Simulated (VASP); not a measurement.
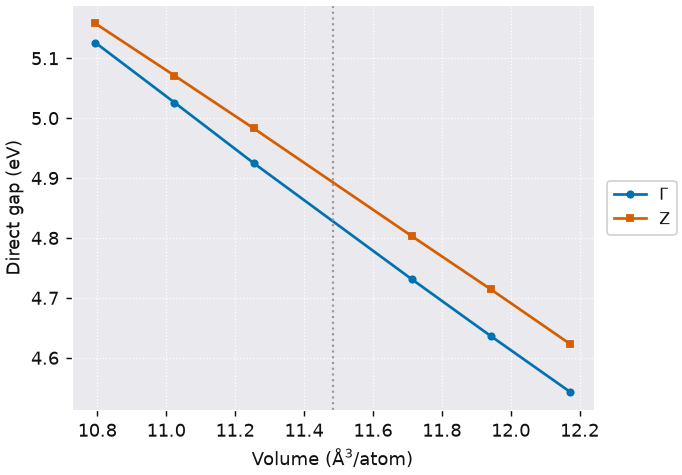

Direct gap at each named k point. In reduced coordinates of the cell that was run, Z is (0.5, 0, 0). One run is left out (dotted line).

System: ScHO$_{2}$, space group P1, 8 atoms in the cell. The cell is scaled at fixed shape and fractional positions. At 11.48 Å³/atom, a = 3.40 Å, b = 3.86 Å, c = 7.17 Å, α = 85.98°, β = 81.63°, γ = 81.01°. Method: PBE, VASP PAW PBE potentials, release 64 (Sc_sv, O, H), no spin polarisation, no spin-orbit coupling, 8×7×4 k mesh, 520 eV cutoff, Fermi-Dirac smearing of 0.05 eV (VASP 6.6.1).

| volume | Γ (eV) | Z (eV) | pressure (GPa) |
| --- | --- | --- | --- |
| 10.79 Å³/atom | 5.13 | 5.16 | 10.3 |
| 11.02 Å³/atom | 5.03 | 5.07 | 6.8 |
| 11.25 Å³/atom | 4.92 | 4.98 | 3.6 |
| 11.71 Å³/atom | 4.73 | 4.80 | −1.8 |
| 11.94 Å³/atom | 4.64 | 4.71 | −4.1 |
| 12.17 Å³/atom | 4.54 | 4.62 | −6.3 |

Q: What does the missing run, at 11.48 Å³/atom, give?

A: Fits through the other points against the logarithm of the volume give 4.83 eV at Γ and 4.89 eV at Z (straight lines). The run itself gives 4.83 and 4.89 eV, within 0.01 eV of the estimates.

The smallest gap over all k points computed is 4.69, 4.62, 4.55, 4.48, 4.41, 4.34 and 4.27 eV in turn; it lies up to 0.44 eV under the lowest value plotted. LDA, GGA and most meta-GGA functionals understate gaps. The cell comes from a database of computed structures, and whether it is the stable form of this composition wasn't checked. A mesh with an odd division misses points of the zone boundary, where a smaller gap can lie.

Wall time of the runs with 8 atoms in the input: PBE single point, 4.3 min; PBE equation of state (6 runs), 4.3 to 4.6 min each. They ran on one MPI rank of Intel Xeon Platinum 8488C (Sapphire Rapids). Launch command: `mpirun -np 1 vasp_std > vasp.out`. Each time covers all that its run computed. The hosts were shared, so the times are rough.
